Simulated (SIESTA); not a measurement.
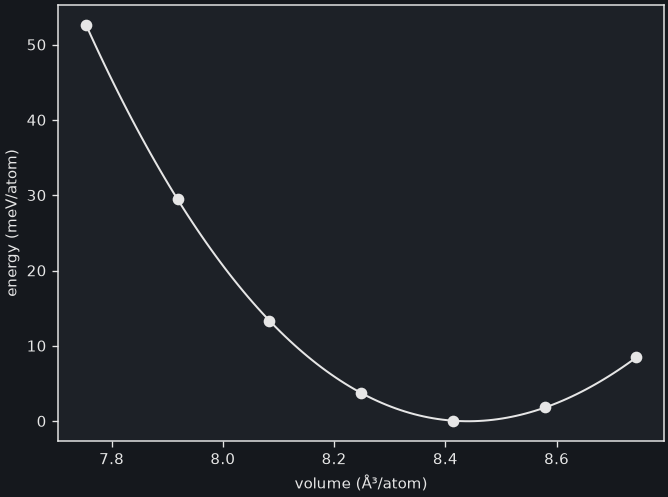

Plotted: energy against volume.

Calculation (SIESTA 5.4.2): DFT in numerical atomic orbitals with pseudopotentials, no spin polarisation; energies at scaled volumes of the given cell, shape and fractions fixed, counted from the fit's minimum, third-order Birch-Murnaghan fit. Level: PBEsol.

For which of these solids was it computed?
A. BaS, Fm-3m (No. 225)
B. BN, P1 (No. 1)
C. TiB₂, P6/mmm (No. 191)

Answer. B, BN: energy from 0.07 meV/atom to 52.62 meV/atom, V0 8.441 Å³/atom, B0 265 GPa. The others give: BaS, energy from 0.01 meV/atom to 16.50 meV/atom, V0 32.49 Å³/atom, B0 44.2 GPa; TiB₂, energy from 0.48 meV/atom to 29.30 meV/atom, V0 8.479 Å³/atom, B0 258 GPa.

For BN, limits of the calculation: mulliken charges mean little with such far-reaching orbitals; the atomic fractions, and in a volume scan the shape, are frozen while scaling, which makes layered, chain and framework solids too stiff.

For BaS, limits of the calculation: mulliken charges mean little with such far-reaching orbitals.

For TiB₂, limits of the calculation: mulliken charges mean little with such far-reaching orbitals; the atomic fractions, and in a volume scan the shape, are frozen while scaling, which makes layered, chain and framework solids too stiff.

Run times: 3 timed runs behind this (PBEsol equation of state; inputs of 2 to 3 atoms) needed 3.1 to 20 min of wall time each, on one thread of various Arm Neoverse and Intel Xeon processors. The hosts were shared with other jobs, which can slow a run.
